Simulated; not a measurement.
Cell and atoms:

```
Mo S
1.0
     3.18430    0.00000    0.00000
    -1.59215    2.75769    0.00000
     0.00000    0.00000   19.44630
Mo S
3 6
Direct
  0.00000 0.00000 0.00022
  0.66667 0.33333 0.33356
  0.33333 0.66667 0.66689
  0.33333 0.66667 0.25374
  0.66667 0.33333 0.08004
  0.00000 0.00000 0.58707
  0.33333 0.66667 0.41337
  0.66667 0.33333 0.92040
  0.00000 0.00000 0.74670
```

Q: Interpret the file: composition, symmetry and coordination.

A: The stoichiometry is MoS₂. Space group R3m (No. 160), lattice rhombohedral (trigonal R). Content of the cell: 3 Mo, 6 S (Z = 3). Mo is surrounded by six S in a trigonal prismatic arrangement at 2.41 Å. S sits among three Mo in a trigonal pyramidal arrangement at 2.41 Å. Some metal-metal contacts may not be counted. The contacts within bonding distance build MoS2 layers parallel to (001).

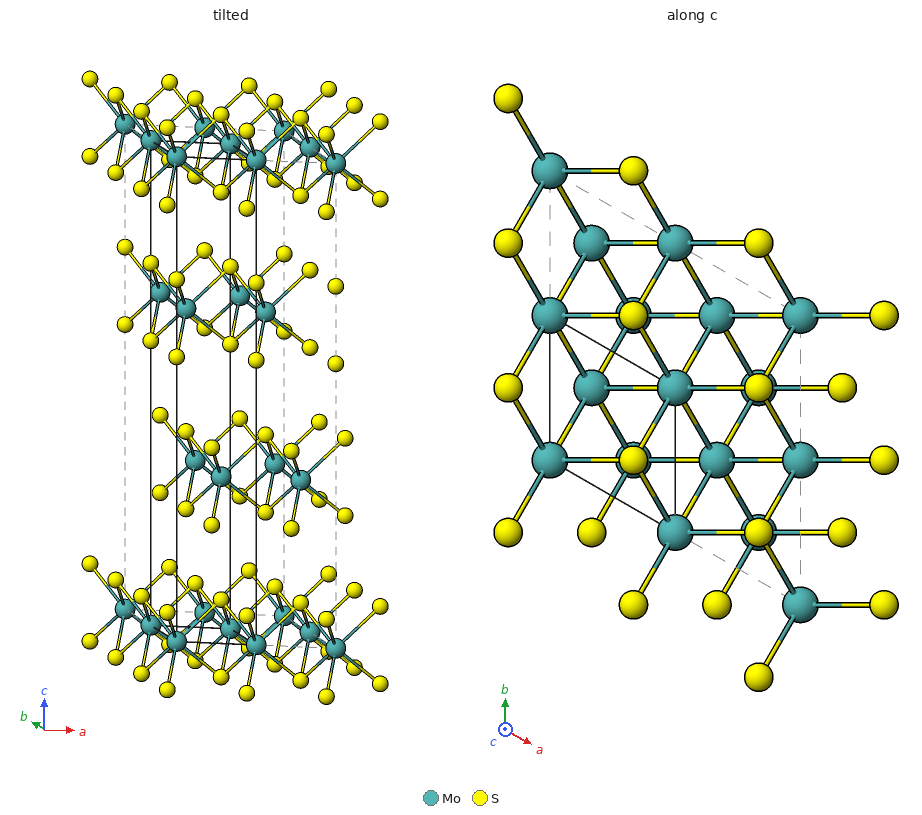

Structure drawing (ball-and-stick), viewed slightly off an axis and along the c axis. 2×2×1 cells are drawn; the solid outline is the conventional unit cell. Some atoms of the next cells are drawn as well. Colours: molybdenum teal, sulfur yellow.

The structure was taken from a structure listed in the Materials Project. Earlier steps of the study may have refined or changed the cell and positions. It went into a calculation with the program.

Time and hardware: a run of the PBEsol single point behind this (3 atoms in its input) took 13 s (wall time) on one thread of Arm Neoverse V2, with a peak memory of 0.35 GiB. Launch command: `dft run input.yaml --threads 1 --pin off --max-ram 2560MiB --backend cpu --events-out ev --progress --plain --runs-dir out`. The host was shared with other jobs. The program was a development build.
